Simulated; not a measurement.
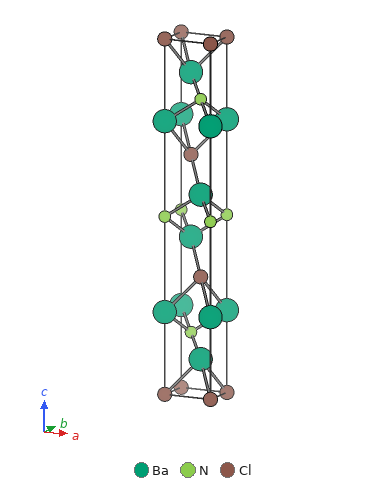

The figure gives a ball-and-stick picture of the atoms, viewed slightly off an axis. Thin lines show the conventional unit cell, with boundary atoms drawn in all their periodic places.

The lattice constants are a = 4.132 Å, b = 4.132 Å, c = 22.944 Å, α = 90.00°, β = 90.00°, γ = 120.00°.

The bonds drawn are Ba–Cl up to 4.12 Å, Ba–N up to 3.54 Å (cut-off distances).

Question: Which compound is drawn?

Answer: Ba$_{2}$NCl. The cell holds 6 Ba, 3 N, 3 Cl, counting shared atoms by their share.

Question: What lattice type does the structure have?

Answer: Rhombohedral (trigonal R) lattice; the crystal system is trigonal.

Question: Which space group does it belong to?

Answer: R-3m (No. 166), with Ba on 6c, N on 3b and Cl on 3a.

Question: Is the bonded network molecular, chain-like, layered or three-dimensional?

Answer: The bonds build a three-dimensional framework.

The structure comes from a structure listed in the Materials Project. Earlier steps of the study, as a rule a relaxation of our own, may have changed the cell and positions, so they can lie some per cent off the listed ones. A calculation with the program used it as input.

Time and hardware: the PBE single point behind this (4 atoms in its input) took 5.8 s (wall time) on one thread of Arm Neoverse V1, with a peak memory of 0.38 GiB. Command: `dft run input.yaml --threads 1 --pin off --max-ram 2560MiB --backend cpu --events-out ev --progress --plain --runs-dir out`. The host was shared with other jobs. The program was a development build.
